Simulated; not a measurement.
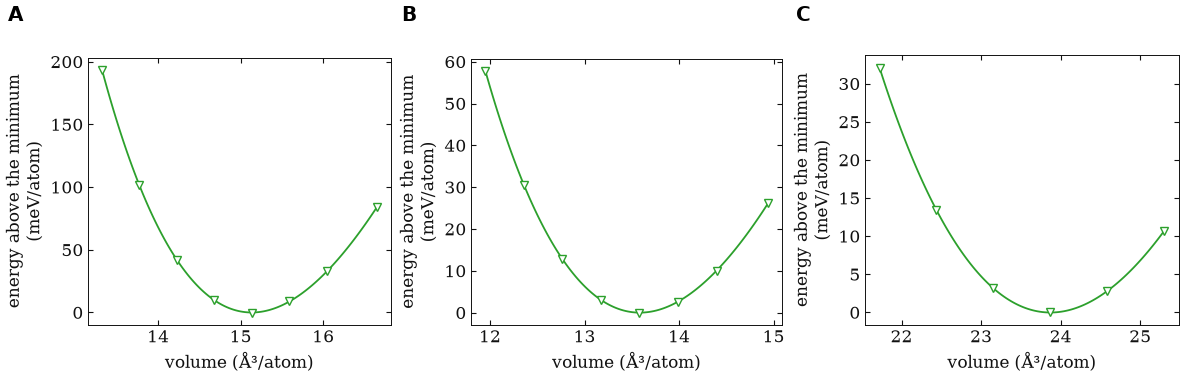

Each panel shows the energy above the minimum against volume for one of these solids: KCrSe₂, R-3m (No. 166); KNiF₃, Pm-3m (No. 221); MnPt₃, Pm-3m (No. 221).

Calculation: third-order Birch-Murnaghan fit to density functional energies at scaled volumes of the given relaxed cell, shape and atoms relaxed at each volume; energies count from the fitted minimum; plane waves with PAW datasets, Γ-centred k mesh. Level: PBE, collinear spin. The state reached is ferromagnetic.

**Which panel belongs to which solid?**

A is MnPt₃ (energy above the minimum from −0.1 meV/atom to 193.5 meV/atom, V0 15.13 Å³/atom, B0 217 GPa); B is KNiF₃ (energy above the minimum from 0.0 meV/atom to 57.8 meV/atom, V0 13.58 Å³/atom, B0 74 GPa); C is KCrSe₂ (energy above the minimum from 0.0 meV/atom to 32.1 meV/atom, V0 23.87 Å³/atom, B0 44.7 GPa).

For KCrSe₂, limits of the calculation: another magnetic order may lie lower; odd k mesh can miss points on the zone edge.

For KNiF₃, limits of the calculation: a crossing between the sampled k points may be missed; another magnetic order may lie lower.

Time and hardware: 21 of the runs behind this (inputs of 4 to 5 atoms) needed 13 s to 2.5 min of wall time each (median 36 s), on one thread of AMD EPYC 7R43 (Zen 3) or Arm Neoverse V2 (where recorded). Some hosts were shared, so the times are rough. The program was a development build.
